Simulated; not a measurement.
## A series of single points on CoPtO2

System: CoPtO2 (4 atoms in the cell).
Method: Kohn-Sham DFT of a periodic cell, PBE, built-in PAW, spin-polarised.

The 5 runs differ only in the geometry, by an even scaling of the cell at fixed fractional positions. The structure derives from a Materials Project entry.

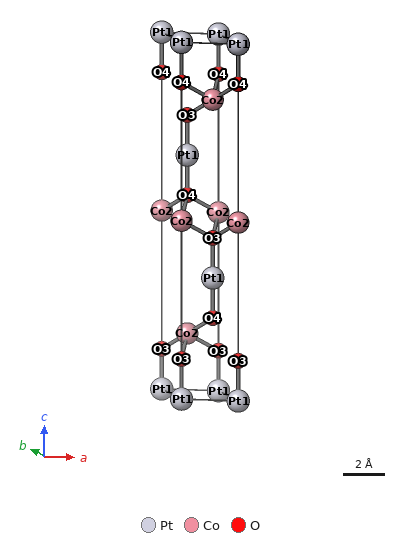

Figure 1. The structure of run 3 (ball-and-stick view of the cell 3 times as large as that of the calculation, set on its symmetry axes, seen slightly off an axis; atoms are numbered from 1 in the order of the input).

## Input of run 3
```yaml
crystal:
  lattice:
    - [1.4122699173, 0.8153744169, 5.9393891094]
    - [-1.4122699173, 0.8153744169, 5.9393891094]
    - [0.0, -1.6307488338, 5.9393891094]
  atoms:
    - { symbol: Pt, position: [0.0, 0.0, 0.0] }
    - { symbol: Co, position: [0.5, 0.5, 0.5], spin: 2.0 }
    - { symbol: O, position: [0.11224403, 0.11224403, 0.11224403] }
    - { symbol: O, position: [0.88775597, 0.88775597, 0.88775597] }
hamiltonian:
  xc: pbe
  pseudopotentials: { kind: paw }
magnetization:
  spin_polarized: true
kpoints:
  mp_grid: { grid: [11, 11, 11] }
scf:
  occupations: { method: fermi_dirac, width: 0.05 }
output:
  forces: true
  stress: true
  eigenvalues: true
```

Command:
```bash
dft run input.yaml --threads 2 --pin off --max-ram 5632MiB --backend cpu --events-out ev --progress --plain --runs-dir out
```

Run 2 differs from it as follows:
```diff
-    - [1.4122699173, 0.8153744169, 5.9393891094]
-    - [-1.4122699173, 0.8153744169, 5.9393891094]
-    - [0.0, -1.6307488338, 5.9393891094]
+    - [1.4027913101, 0.8099019405, 5.8995262364]
+    - [-1.4027913101, 0.8099019405, 5.8995262364]
+    - [0.0, -1.619803881, 5.8995262364]
```

## Results, with one run withheld

```csv
run,volume per atom (Å³),"free energy per atom, from the lowest run given (meV)",pressure (GPa)
1,9.849,34.49,18.15
2,10.054,?,?
3,10.259,4.26,5.93
4,10.464,0.00,0.81
5,10.875,9.43,−7.82
```

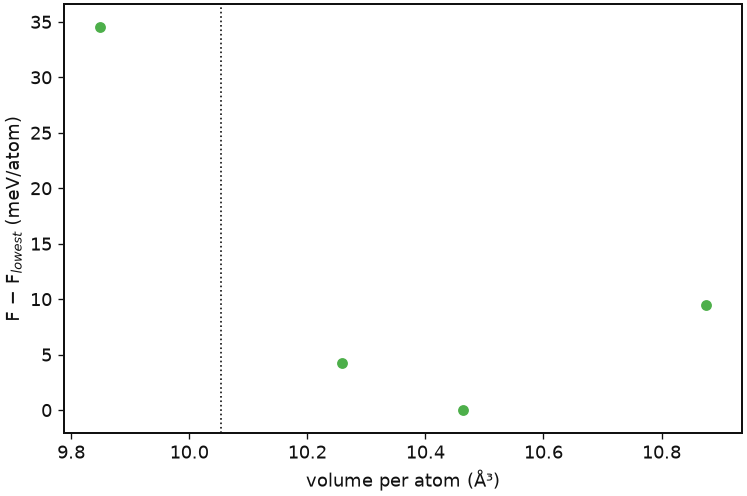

Figure 2. Free energy per atom of the runs given; the dotted line marks run 2.

Fit the runs given and predict run 2.

A quadratic polynomial in V^(−2/3) (the Birch–Murnaghan form), fitted to the 4 runs given, misses them by at most 0.06 meV per atom. With x = V^(−2/3) − 0.21055 Å⁻², it reads F = 1.5476 + 1688.5 x + 4.1699e+05 x² (meV per atom). At run 2 it gives 15.59 meV per atom, and the run itself gives 15.47. The slope of the fit gives a pressure −dF/dV of 11.69 GPa there, and the run prints 11.69 GPa. The fit has its minimum at 10.502 Å³ per atom, where V d²F/dV² gives 246 GPa. Cell shape and fractional positions are held, so this is the stiffness under even scaling; the relaxed bulk modulus wasn't computed.

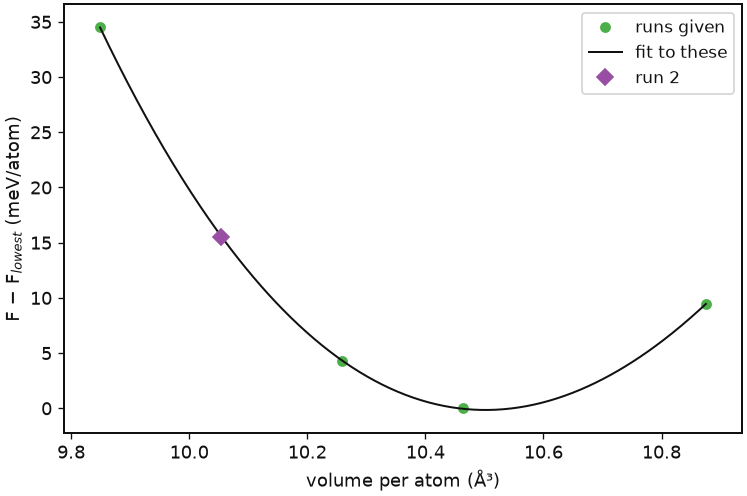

Figure 3. The fit and the withheld run.

## Output, shortened to warnings, some set-up lines, iterations and results (run 2)
```
WARN: the starting moments were not kept: the SCF closed with an absolute magnetisation of 1.2e-6 μB, where they sum to 2 μB in size (1 site). That is at most 0.1 of that sum. Measured as dr2_m measures the in/out step, that magnetisation stands 1.0e-12 eV from none, at or under the dr2_threshold of 1.0e-7 eV: it is no larger than a step whose dr2_m would equal this threshold. The system may hold …
Basis set: ecut = 420 eV, 793 PW (Γ), FFT grids on a1−a3, a2−a3, a3, exchange–correlation on 40×40×90 points (8 copies of the dense FFT grid, shifted against one another)
Symmetry: 12 space group operations
k-points: 146 of 1331
Initial density: superposition of atomic densities (chi_scale 0.1, normalization cell, long waves kept (reshape's long-wave potential 0.27 eV rms))
[...]
SCF iter   1: F=—  HF=-18780.893483 eV  |F-HF|=—  |Δ(HF+E_count)|=         —  Δρ=1.90e-1 (↑1.05e-1 ↓1.90e-1)  dr2=5.17e0  dr2_m=6.80e0  M=0.007 μB ∫|m|=0.213 μB  β_m=0.30  …
SCF iter   2: F=—  HF=-18782.650768 eV  |F-HF|=—  |Δ(HF+E_count)|=    1.76e0  Δρ=1.31e-1 (↑1.31e-1 ↓6.80e-2)  dr2=2.57e0  dr2_m=3.08e0  M=0.087 μB ∫|m|=0.233 μB  β_m=0.37  …
SCF iter   3: F=—  HF=-18781.971561 eV  |F-HF|=—  |Δ(HF+E_count)|=   6.79e-1  Δρ=7.62e-2 (↑6.49e-2 ↓7.62e-2)  dr2=4.24e-1  dr2_m=1.62e0  M=0.006 μB ∫|m|=0.130 μB  β_m=0.62  …
SCF iter   4: F=—  HF=-18782.424551 eV  |F-HF|=—  |Δ(HF+E_count)|=   4.53e-1  Δρ=8.90e-3 (↑8.90e-3 ↓5.12e-3)  dr2=2.36e-1  dr2_m=2.51e-3  M=-0.001 μB ∫|m|=0.021 μB  β_m=0.62  …
SCF iter   5: F=—  HF=-18782.404057 eV  |F-HF|=—  |Δ(HF+E_count)|=   2.05e-2  Δρ=5.32e-3 (↑5.24e-3 ↓5.32e-3)  dr2=4.68e-2  dr2_m=1.04e-4  M=-0.000 μB ∫|m|=0.009 μB  β_m=0.81  …
SCF iter   6: F=—  HF=-18782.401242 eV  |F-HF|=—  |Δ(HF+E_count)|=   2.81e-3  Δρ=2.74e-3 (↑2.74e-3 ↓1.40e-3)  dr2=3.94e-3  dr2_m=5.86e-4  M=0.000 μB ∫|m|=0.001 μB  β_m=0.81  …
SCF iter   7: F=—  HF=-18782.401103 eV  |F-HF|=—  |Δ(HF+E_count)|=   1.39e-4  Δρ=1.41e-3 (↑1.37e-3 ↓1.41e-3)  dr2=3.65e-3  dr2_m=9.61e-7  M=-0.000 μB ∫|m|=0.001 μB  β_m=0.90  …
SCF iter   8: F=—  HF=-18782.401015 eV  |F-HF|=—  |Δ(HF+E_count)|=   8.80e-5  Δρ=1.15e-3 (↑8.34e-4 ↓1.15e-3)  dr2=1.29e-3  dr2_m=1.05e-5  M=0.000 μB ∫|m|=0.001 μB  β_m=0.95  …
SCF iter   9: F=—  HF=-18782.400949 eV  |F-HF|=—  |Δ(HF+E_count)|=   6.63e-5  Δρ=2.79e-4 (↑2.79e-4 ↓1.35e-4)  dr2=4.43e-5  dr2_m=3.12e-6  M=0.000 μB ∫|m|=0.000 μB  β_m=0.98  …
SCF iter  10: F=—  HF=-18782.401044 eV  |F-HF|=—  |Δ(HF+E_count)|=   9.52e-5  Δρ=1.11e-4 (↑1.11e-4 ↓6.51e-5)  dr2=8.29e-6  dr2_m=2.44e-7  M=0.000 μB ∫|m|=0.000 μB  β_m=0.99  …
SCF iter  11: F=—  HF=-18782.401043 eV  |F-HF|=—  |Δ(HF+E_count)|=   7.59e-7  Δρ=1.09e-5 (↑9.99e-6 ↓1.09e-5)  dr2=1.62e-7  dr2_m=2.40e-10  M=0.000 μB ∫|m|=0.000 μB  β_m=0.99  …
SCF iter  12: F=—  HF=-18782.401043 eV  |F-HF|=—  |Δ(HF+E_count)|=   9.12e-9  Δρ=2.08e-6 (↑2.08e-6 ↓2.01e-6)  dr2=6.08e-9  dr2_m=1.17e-11  M=0.000 μB ∫|m|=0.000 μB  β_m=1.00  …
SCF iter  13: F=-18782.401043 eV  HF=-18782.401043 eV  |F-HF|=2.62e-9  |Δ(HF+E_count)|=   1.64e-9  Δρ=1.57e-6 (↑1.45e-6 ↓1.57e-6)  dr2=4.13e-9  dr2_m=1.65e-12  M=0.000 μB …
SCF 1 converged in 13 iterations: F = -18782.401043 eV  dr2 = 4.13e-9
WARN: the starting moments were not kept: the SCF closed with an absolute magnetisation of 1.2e-6 μB, where they sum to 2 μB in size (1 site). That is at most 0.1 of that sum. Measured as dr2_m measures the in/out step, that magnetisation stands 1.0e-12 eV from none, at or under the dr2_threshold …
SCF converged after 13 iterations
Magnetization: 0.0000 μB (23.5000 up, 23.5000 down)
Absolute magnetization: 0.0000 μB (∫|ρ↑−ρ↓|, with the PAW one-centre terms)
Spin contamination: 0.0000 ħ² per cell (⟨S²⟩ above its minimum at these occupations)
Per-site moments (μB) at R_I (Å): [(-1.1471085114913163e-7, 0.8194559173320325), (4.94053397900598e-7, 0.7773764966994671), (-2.1720117195063905e-7, 0.7773764966994671), (-2.1720117193173606e-7, 0.7773764966994671)]
Free energy (F): -18782.401043 eV
Harris-Foulkes:  -18782.401043 eV  (|F-HF|=2.62e-9)
Internal energy: -18782.398061 eV  (E = F + TS)
E sigma→0 (E₀):  -18782.399552 eV
Entropy (-TS):   -0.002983 eV (-0.746 meV/atom)
Fermi energy:    17.158790 eV
--- Per-component energies (eV) ---
  E_band       = -454.696774
  E_kinetic    = 1441.144753
  E_local      = -5630.582589  (includes V_loc(G=0)·N_el)
  E_nonlocal   = 752.349598
  E_hartree    = 2261.037360
  E_xc         = -567.275180
  E_vxc        = -695.142255  (∫ρ·V_xc dr)
[...]
```

The program warns: starting moments were lost or changed. Spin–orbit coupling is left out, which matters for Pt.

Timing: 5 timed runs behind this (PBE single point; inputs of 4 atoms) took 15 to 22 s of wall time each (median 17 s), on 2 threads of Arm Neoverse V2. The hosts were shared, so the times are rough. The program was a development build.
